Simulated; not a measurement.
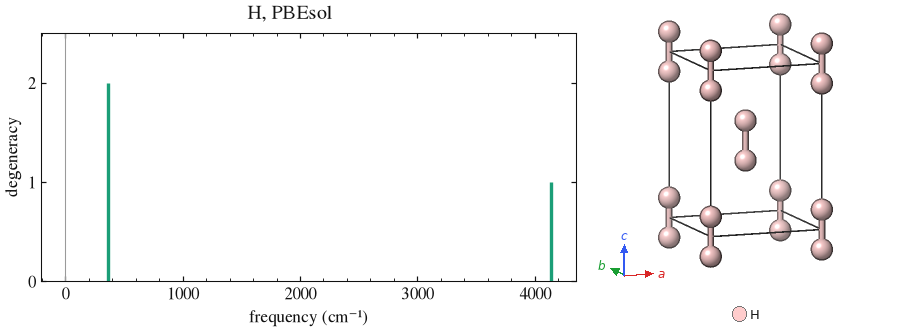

The picture above shows the zone-centre optical phonon frequencies (the three acoustic modes are left out) for H, space group I4/mmm (No. 139). The conventional cell is drawn beside the plot.

The given structure:
```xyz
2
Lattice="-1.1092 1.1092 1.5759 1.1092 -1.1092 1.5759 1.1092 1.1092 -1.5759" Properties=species:S:1:pos:R:3 pbc="T T T"
H     0.0000    0.0000    2.7742
H     0.0000    0.0000    0.3776
```

How it was computed, with an electronic-structure code: infrared-active and silent optical phonons at the zone centre of an insulator with atoms at rest in the given cell, intensity summed over the level, zero macroscopic field, imaginary frequencies are negative; PAW. Level: PBEsol, no spin polarisation.

- wave cutoff: 420 eV
- k mesh: 10×10×10
- occupations: fixed
- pressure: 21 GPa

This calculation gives: highest mode 4139.5 cm⁻¹ and lowest optical mode 367.9 cm⁻¹.

Now the cell is compressed by 11.5 % in volume, to 3.43 Å³/atom, with shape and atoms relaxed (pressure 31 GPa against 21). How do these quantities change?

The highest mode hardly changes (4139.5 and 4125.6 cm⁻¹) and the lowest optical mode rises from 367.9 to 404.0 cm⁻¹ (+10 %). The shift of the highest mode amounts to a Grüneisen parameter of −0.03.

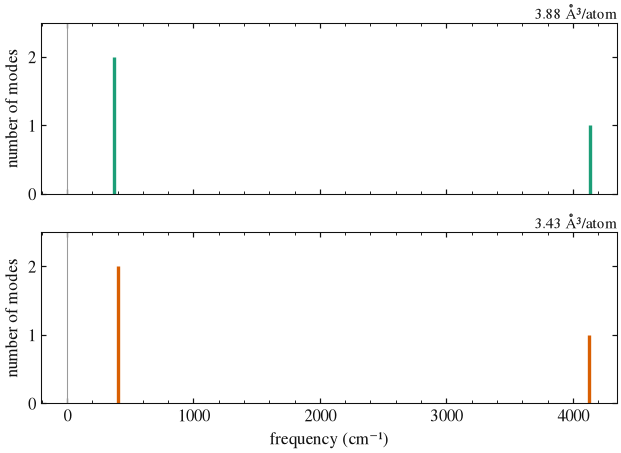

The two results together.

For 3.88 Å³/atom, limits of the calculation: coarse k mesh.

For 3.43 Å³/atom, limits of the calculation: coarse k mesh; response not fully shown to be converged on the k mesh.

Of two timed runs behind this (PBEsol phonon), the shorter took 17 s of wall time and the longer 34 s, on one thread (processor not recorded). The program was a development build.
